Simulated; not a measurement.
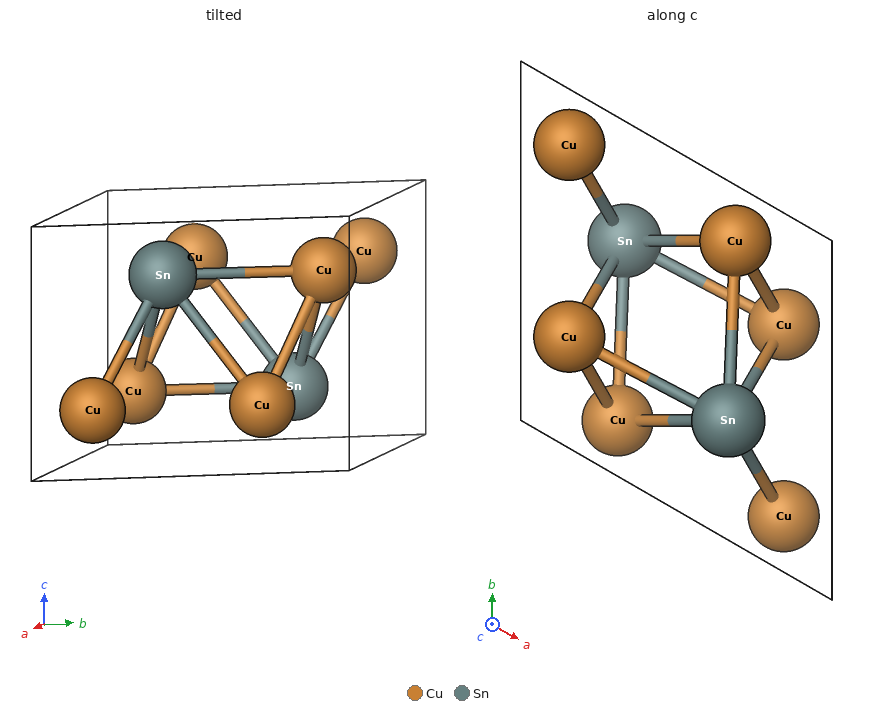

The image is a ball-and-stick drawing of a crystal, viewed slightly off an axis and along the c axis. The wireframe shows the conventional unit cell. Cell: a = 5.59 Å, b = 5.59 Å, c = 4.32 Å, α = 90.00°, β = 90.00°, γ = 120.00°.

Source of the structure: a structure listed in the Materials Project. Earlier steps of the study may have refined or changed the cell and positions. An electronic-structure calculation with the program was run on it.

> What structure is drawn here?

The solid is Cu$_{3}$Sn. It is primitive hexagonal, space group P6_3/mmc (No. 194). Counting shared atoms by their share gives 6 Cu, 2 Sn, or 8 atoms. The neighbours of Cu are six Cu and four Sn (about 2.6 Å to Cu, 2.8 Å to Sn). Sn is coordinated by twelve Cu in an anticuboctahedral arrangement at about 2.8 Å. The bonds build a three-dimensional framework.

All computed values are from DFT PBE, scalar-relativistic, plane waves, PAW. Settings: a 420 eV plane-wave basis, k-point mesh 12×12×10, Gaussian smearing of 0.1 eV, no spin polarisation.

> What is the electronic character?

No gap: in this calculation bands cross the Fermi level.

> What net charge does each kind of atom have (Bader)?

Cu -0.08 e; Sn +0.23 e.

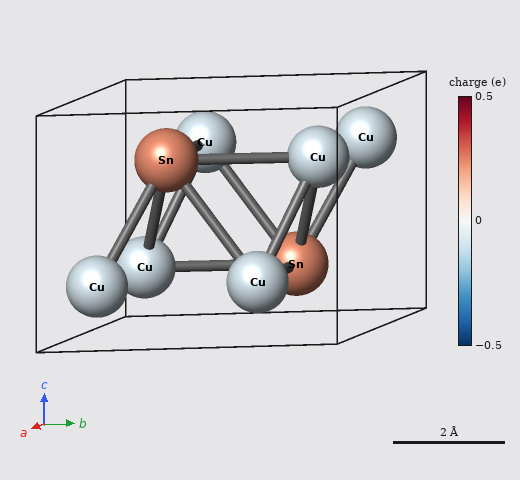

The atoms coloured by those charges. The run's cell of 8 atoms is drawn.

> Are forces and stress small enough to call this relaxed?

Yes. All forces vanish to within 0.01 eV/Å. The pressure is 0.0 GPa, close to zero.

Time and hardware: the PBE single point behind this (8 atoms in its input) took 2.3 min on one thread of Intel Xeon 6975P-C (Granite Rapids), with a peak memory of 1.5 GiB. Command: `dft run input.yaml --threads 1 --pin off --max-ram 2560MiB --backend cpu --events-out ev --progress --plain --runs-dir out`. The host was shared with other jobs. The program was a development build.
